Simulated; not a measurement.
Take the following structure.

```
Ni Dy
1.0
     7.15165    0.00000    0.00000
     0.00000    7.15165    0.00000
     0.00000    0.00000    7.15165
Ni Dy
16 8
Direct
  0.12500 0.12500 0.62500
  0.62500 0.87500 0.87500
  0.87500 0.87500 0.62500
  0.37500 0.12500 0.87500
  0.12500 0.62500 0.12500
  0.62500 0.37500 0.37500
  0.87500 0.37500 0.12500
  0.37500 0.62500 0.37500
  0.62500 0.12500 0.12500
  0.12500 0.87500 0.37500
  0.37500 0.87500 0.12500
  0.87500 0.12500 0.37500
  0.62500 0.62500 0.62500
  0.12500 0.37500 0.87500
  0.37500 0.37500 0.62500
  0.87500 0.62500 0.87500
  0.50000 0.00000 0.50000
  0.25000 0.75000 0.75000
  0.50000 0.50000 0.00000
  0.25000 0.25000 0.25000
  0.00000 0.00000 0.00000
  0.75000 0.75000 0.25000
  0.00000 0.50000 0.50000
  0.75000 0.25000 0.75000
```

> Interpret the file: composition, symmetry and coordination.

The structure is one of DyNi2. The lattice is face-centred cubic and the space group Fd-3m (No. 227). The structure type is cubic Laves phase (C15, MgCu₂ type). Counting shared atoms by their share gives 8 Dy, 16 Ni, or 24 atoms. Ni bonds to six Ni and six Dy (2.53 Å to Ni, 2.96 Å to Dy). Each Dy has twelve Ni and four Dy (2.96 Å to Ni, 3.10 Å to Dy). The bonds build a three-dimensional framework.

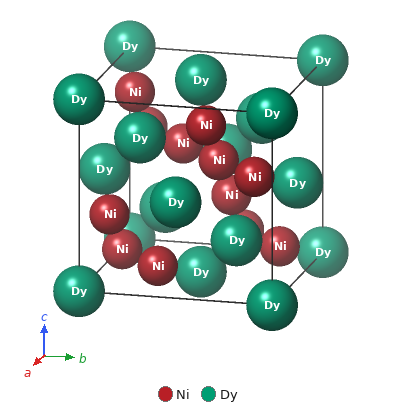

View slightly off an axis, drawn as a spheres-only model. The box is the conventional unit cell; atoms on or close to its faces, edges and corners are drawn wherever they repeat.

The model is a structure as deposited in the Crystallography Open Database, scaled to 99.7 % of the listed volume; its atoms and cell weren't optimised. A calculation with the program used it as input.

The run behind this (12 atoms in its input) took 6.5 min of wall time on 2 threads (processor not recorded). The program was a development build.
